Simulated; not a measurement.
System: Ta on Hf in HfSiO₄.

The given structure:
```
CELL_PARAMETERS angstrom
-3.32250 3.32250 3.00750
3.32250 -3.32250 3.00750
3.32250 3.32250 -3.00750
ATOMIC_POSITIONS crystal
Hf 0.00000 0.00000 0.00000
Hf 0.75000 0.25000 0.50000
Si 0.25000 0.75000 0.50000
Si 0.50000 0.50000 0.00000
O 0.13470 0.31890 0.81580
O 0.06890 0.75310 0.68420
O 0.06890 0.38470 0.31580
O 0.50310 0.31890 0.18420
O 0.68110 0.49690 0.81580
O 0.61530 0.93110 0.68420
O 0.24690 0.93110 0.31580
O 0.68110 0.86530 0.18420
```

Calculation: plane-wave DFT with PAW datasets, no spin-orbit coupling: charge states of a defect in a supercell, each relaxed, energies with the Fermi level at the host's valence band top, point-charge and alignment terms added, levels over that top; states with a carrier in a band of the host get no energy and no level, and a charge is named only where none of them lies lower; host gap over the whole zone. Level: PBE.

- host atoms in supercell: 36
- wave cutoff: 420 eV
- k mesh: 2×2×2
- k shift: (0, 0, 0) (mesh steps)
- xc grid: 2
- gaussian smearing: 0.02 eV
- start displacement: 0 Å
- electrons started on: no chosen atoms
- host gap: 5.309 eV

Describe the result: the formation energy of each charge state against the Fermi level.

The stable charge changes at 3.54 eV (+1/0) above the valence band top. Of the charges run, the lowest is +1 at the valence band top, +1 at mid-gap and 0 at the conduction band bottom, 5.31 eV higher. With the Fermi level at mid-gap the formation energy is 3.0 eV against the elements' standard states.

| charge | formation energy with the Fermi level at the valence band top (eV) |
| --- | --- |
| +1 | 0.36 |
| 0 | 3.90 |

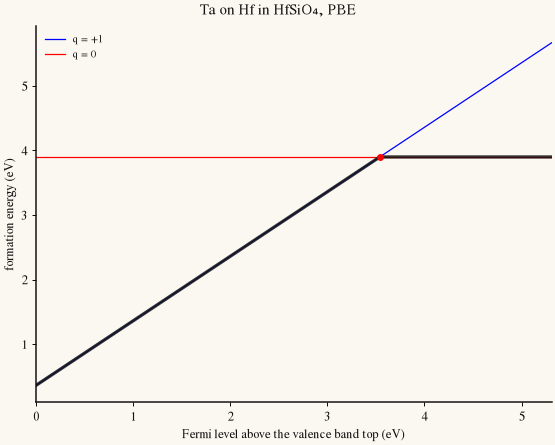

The thick line follows the lowest charge state; the axis spans the host's computed gap.

Limits of the calculation: no random start, atoms held to the supercell's symmetry; small supercell.

Wall-clock times with 36 atoms in the input: PBE single point, 4 s; PBE relaxation (2 runs), 20 to 53 s each. They ran on 8 threads of Arm Neoverse V1. Launch command: `dft run input.yaml --threads 8 --pin off --max-ram 16384MiB --backend cpu --events-out ev --progress --plain --runs-dir out`. The times give a sense of scale, and aren't a controlled comparison. The machines were shared with other jobs. The program was a development build.
